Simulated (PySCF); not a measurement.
## C: 6 runs along one coordinate

System: C (Fd-3m, 2 atoms in the cell).
Method: Kohn-Sham DFT of a periodic cell in Gaussian orbitals, PBEsol, DZVP-MOLOPT-SR/GTH-PBE, no spin polarisation (PySCF 2.14.0).

The 6 runs differ only in the geometry, by an even scaling of the cell at fixed fractional positions. The structure derives from an entry of the Crystallography Open Database.

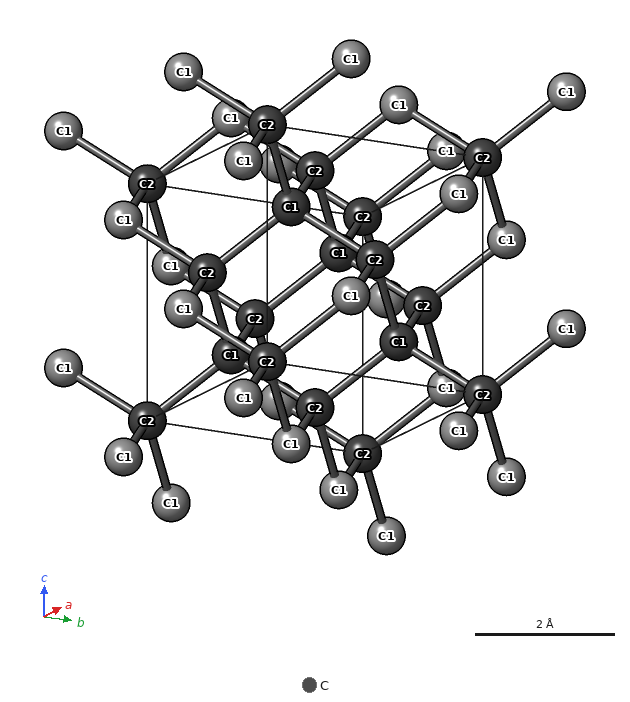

Figure 1. The structure of run 4 (ball-and-stick view of the cell 4 times as large as that of the calculation, set on its symmetry axes, seen at an oblique angle; neighbours outside the cell are drawn fainter; atoms are numbered from 1 in the order of the input). An atom can appear more than once, as a periodic image.

## Input of run 4
```python
import json
import numpy as np
from pyscf.pbc import gto, scf, dft, df
from pyscf.pbc.tools import pyscf_ase
from ase.spacegroup import crystal

atoms = crystal(['C'], [[0.25, 0.25, 0.25]],
                spacegroup=227, setting=1, cellpar=[3.56674, 3.56674, 3.56674, 90.0, 90.0, 90.0], primitive_cell=True)  # Fd-3m: C 8a
cell = pyscf_ase.cell_from_ase(atoms)
cell.basis = 'DZVP-MOLOPT-SR-GTH-q4'
cell.pseudo = 'GTH-PBE-q4'
cell.ke_cutoff = 168  # hartree
cell.exp_to_discard = 0.02
cell.precision = 1e-08
cell.space_group_symmetry = True
cell.symmorphic = False
cell.max_memory = 5880  # MB
cell.verbose = 4
cell.build()

res = {}
kpts = cell.make_kpts([3, 3, 3], space_group_symmetry=True, time_reversal_symmetry=True)
cell.space_group_symmetry = False  # the mesh holds the operations; no search on the supercells of the integral code
mf = dft.KRKS(cell, kpts, xc='pbesol')
mf = mf.multigrid_numint()
mf = mf.smearing(sigma=0.00183747, method='fermi')  # hartree
mf.conv_tol = 1e-07
mf.max_cycle = 60

atoms.calc = pyscf_ase.PySCF(method=mf)
print('ASE energy = %.8f eV' % atoms.get_potential_energy())
mf = atoms.calc.method_scan
res.update(converged=bool(mf.converged), e_tot=mf.e_tot, nelec=cell.nelectron, nao=cell.nao, mesh=list(map(int, cell.mesh)), a=cell.lattice_vectors().tolist(), coords=cell.atom_coords().tolist(),
           mo_energy=[np.real(x).tolist() for x in mf.mo_energy], mo_occ=[np.real(x).tolist() for x in mf.mo_occ])
res.update(e_free=mf.e_free, e_zero=mf.e_zero)
res.update(kpts=kpts.kpts_scaled_ibz.tolist(), weights=kpts.weights_ibz.tolist())
res['parts'] = {k: float(np.real(v)) for k, v in mf.scf_summary.items() if np.isscalar(v)}
json.dump(res, open('results.json', 'w'))
if not mf.converged:
    raise SystemExit('SCF not converged')

print('levels (eV)')
for i, kp in enumerate(res['kpts'][:40]):
    print('k %7.4f %7.4f %7.4f  ' % tuple(kp), ' '.join('%.3f' % (x * 27.211386) for x in res['mo_energy'][i][:9]))

mf = mf.to_khf()  # unfold to the whole mesh
kpts = mf.kpts
# Mulliken populations
dm, s = np.asarray(mf.make_rdm1()), np.asarray(mf.get_ovlp())
sites = cell.aoslice_by_atom()[:, 2:]
tot = np.einsum('kij,kji->i', dm, s).real / len(kpts)
res['mulliken'] = [cell.atom_charge(i) - tot[a0:a1].sum() for i, (a0, a1) in enumerate(sites)]
print('Mulliken charges', np.round(res['mulliken'], 5))
res['done'] = True
json.dump(res, open('results.json', 'w'))
```

Command:
```bash
OMP_NUM_THREADS=4 python -u run.py > log
```

Lattice vectors (Å) and fractional positions of run 4:
```
   0.000000    1.783370    1.783370
   1.783370    0.000000    1.783370
   1.783370    1.783370    0.000000
C   0.250000  0.250000  0.250000
C   0.000000  0.000000  0.000000
```

Run 5 has the same physical settings and fractional positions; its lattice vectors (Å) are:
```
   0.000000    1.795181    1.795181
   1.795181    0.000000    1.795181
   1.795181    1.795181    0.000000
```

## Results, with one run withheld

| run | volume per atom (Å³) | free energy per atom, from the lowest run given (meV) | gap on the mesh (eV) |
| --- | --- | --- | --- |
| 1 | 5.332 | 41.80 | 4.23 |
| 2 | 5.445 | 20.37 | 4.18 |
| 3 | 5.558 | 6.66 | 4.14 |
| 4 | 5.672 | 0.00 | 4.09 |
| 5 | 5.785 | ? | ? |
| 6 | 5.899 | 5.41 | 4.01 |

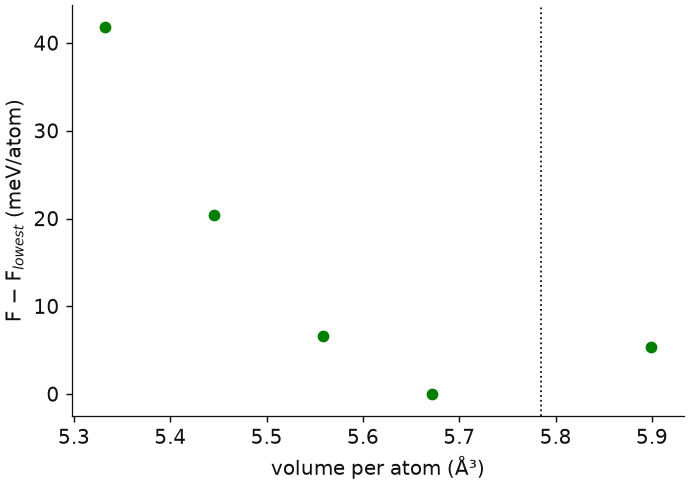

Figure 2. Free energy per atom of the runs given; the dotted line marks run 5.

What should run 5 give?

A cubic polynomial in V^(−2/3) (the Birch–Murnaghan form), fitted to the 5 runs given, misses them by at most 0.01 meV per atom. With x = V^(−2/3) − 0.31803 Å⁻², it reads F = 5.1869 + 2086 x + 1.792e+05 x² − 22680 x³ (meV per atom). At run 5 it gives −0.23 meV per atom, and the run itself gives −0.23. The fit has its minimum at 5.732 Å³ per atom, where V d²F/dV² gives 435 GPa: the bulk modulus at this level, since symmetry fixes the shape and the positions. The gap on the mesh goes, without turning, from 4.23 eV in run 1 to 4.01 eV in run 6; run 5 has 4.05 eV. These are gaps of this functional on this mesh, which can miss the band edges; they aren't the measured gap.

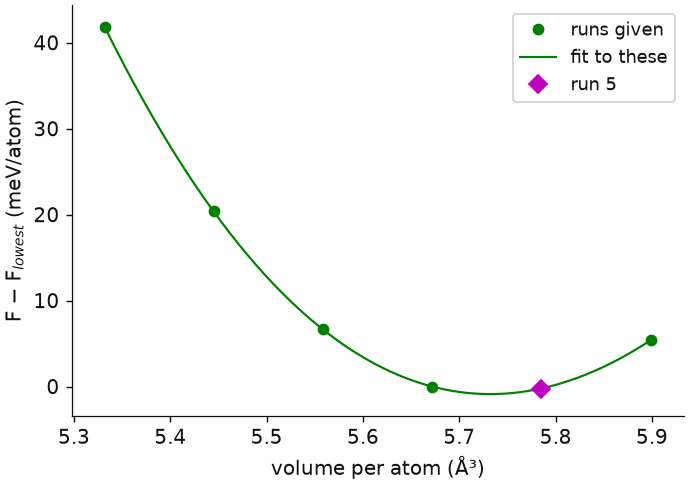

Figure 3. The fit and the withheld run.

## Output, shortened to warnings, some set-up lines, iterations and results (run 5)
```
k-points in IBZ                         weights
k-points in IBZ                         weights
k-points in IBZ                         weights
[...]
cycle= 1 E= -11.3390285664481  delta_E= -0.274  |g|=  0.2  |ddm|= 15.1
cycle= 2 E= -11.3393888336208  delta_E= -0.00036  |g|= 0.0395  |ddm|= 0.352
cycle= 3 E= -11.339413491495  delta_E= -2.47e-05  |g|= 0.000937  |ddm|= 0.073
cycle= 4 E= -11.3394135050291  delta_E= -1.35e-08  |g|= 0.00115  |ddm|= 0.00163
cycle= 5 E= -11.3394135049513  delta_E= 7.79e-11  |g|= 0.000332  |ddm|= 6.56e-05
[... 7 lines ...]
cycle= 13 E= -11.3394135050637  delta_E= -3.11e-11  |g|= 0.000926  |ddm|= 6.82e-06
cycle= 14 E= -11.3394135049471  delta_E= 1.17e-10  |g|= 0.00146  |ddm|= 2.13e-05
cycle= 15 E= -11.3394135049658  delta_E= -1.87e-11  |g|= 0.00143  |ddm|= 2.9e-06
cycle= 16 E= -11.339413504941  delta_E= 2.48e-11  |g|= 0.00146  |ddm|= 3.85e-06
cycle= 17 E= -11.3394135051423  delta_E= -2.01e-10  |g|= 0.0001  |ddm|= 6.07e-05
    sigma = 0.00183747  Optimized mu = 0.567945911666  entropy = 7.15114608902e-15
nelec by numeric integration = 7.999999999999755
    Total E(T) = -11.3394135051338  Free energy = -11.3394135051338  E0 = -11.3394135051338
Extra cycle  E= -11.3394135051338  delta_E= 8.47e-12  |g|= 0.000209  |ddm|= 2.83e-05
converged SCF energy = -11.3394135051338
ASE energy = -308.56115813 eV
levels (eV)
k  0.0000  0.0000  0.0000   -8.113 13.173 13.173 13.173 18.630 18.630 18.630 26.663 42.639
k -0.0000 -0.0000  0.3333   -5.190 3.836 10.873 10.873 21.357 21.357 21.543 29.408 37.414
k -0.0000 -0.0000  0.6667   -5.190 3.836 10.873 10.873 21.357 21.357 21.543 29.408 37.414
k  0.0000  0.3333 -0.0000   -5.190 3.836 10.873 10.873 21.357 21.357 21.543 29.408 37.414
k  0.0000  0.3333  0.3333   -4.192 6.025 7.906 7.906 17.222 21.264 27.024 27.024 35.377
k  0.0000  0.3333  0.6667   -0.803 2.289 3.816 8.528 19.425 25.923 26.798 28.194 30.969
k  0.0000  0.6667 -0.0000   -5.190 3.836 10.873 10.873 21.357 21.357 21.543 29.408 37.414
k  0.0000  0.6667  0.3333   -0.803 2.289 3.816 8.528 19.425 25.923 26.798 28.194 30.969
k  0.0000  0.6667  0.6667   -4.192 6.025 7.906 7.906 17.222 21.264 27.024 27.024 35.377
k  0.3333  0.0000  0.0000   -5.190 3.836 10.873 10.873 21.357 21.357 21.543 29.408 37.414
k  0.3333  0.0000  0.3333   -4.192 6.025 7.906 7.906 17.222 21.264 27.024 27.024 35.377
k  0.3333  0.0000  0.6667   -0.803 2.289 3.816 8.528 19.425 25.923 26.798 28.194 30.969
k  0.3333  0.3333  0.0000   -4.192 6.025 7.906 7.906 17.222 21.264 27.024 27.024 35.377
k  0.3333  0.3333  0.3333   -5.190 3.836 10.873 10.873 21.357 21.357 21.543 29.408 37.414
k  0.3333  0.3333  0.6667   -0.803 2.289 3.816 8.528 19.425 25.923 26.798 28.194 30.969
k  0.3333  0.6667  0.0000   -0.803 2.289 3.816 8.528 19.425 25.923 26.798 28.194 30.969
k  0.3333  0.6667  0.3333   -0.803 2.289 3.816 8.528 19.425 25.923 26.798 28.194 30.969
k  0.3333  0.6667  0.6667   -0.803 2.289 3.816 8.528 19.425 25.923 26.798 28.194 30.969
k  0.6667  0.0000  0.0000   -5.190 3.836 10.873 10.873 21.357 21.357 21.543 29.408 37.414
k  0.6667  0.0000  0.3333   -0.803 2.289 3.816 8.528 19.425 25.923 26.798 28.194 30.969
k  0.6667  0.0000  0.6667   -4.192 6.025 7.906 7.906 17.222 21.264 27.024 27.024 35.377
k  0.6667  0.3333  0.0000   -0.803 2.289 3.816 8.528 19.425 25.923 26.798 28.194 30.969
k  0.6667  0.3333  0.3333   -0.803 2.289 3.816 8.528 19.425 25.923 26.798 28.194 30.969
k  0.6667  0.3333  0.6667   -0.803 2.289 3.816 8.528 19.425 25.923 26.798 28.194 30.969
k  0.6667  0.6667  0.0000   -4.192 6.025 7.906 7.906 17.222 21.264 27.024 27.024 35.377
k  0.6667  0.6667  0.3333   -0.803 2.289 3.816 8.528 19.425 25.923 26.798 28.194 30.969
[...]
```

Notes: The mesh needn't hold the band edges, so the true gap of this method can differ. The k-point mesh may be coarse for a cell of this size, so the results may not be converged.

Cost: 6 timed runs behind this (inputs of 2 atoms) took 5.3 to 16 min of wall time each (median 7.1 min), on 4 threads of Intel Xeon at 2.5 GHz (Skylake/Cascade Lake). The hosts were shared with other jobs.
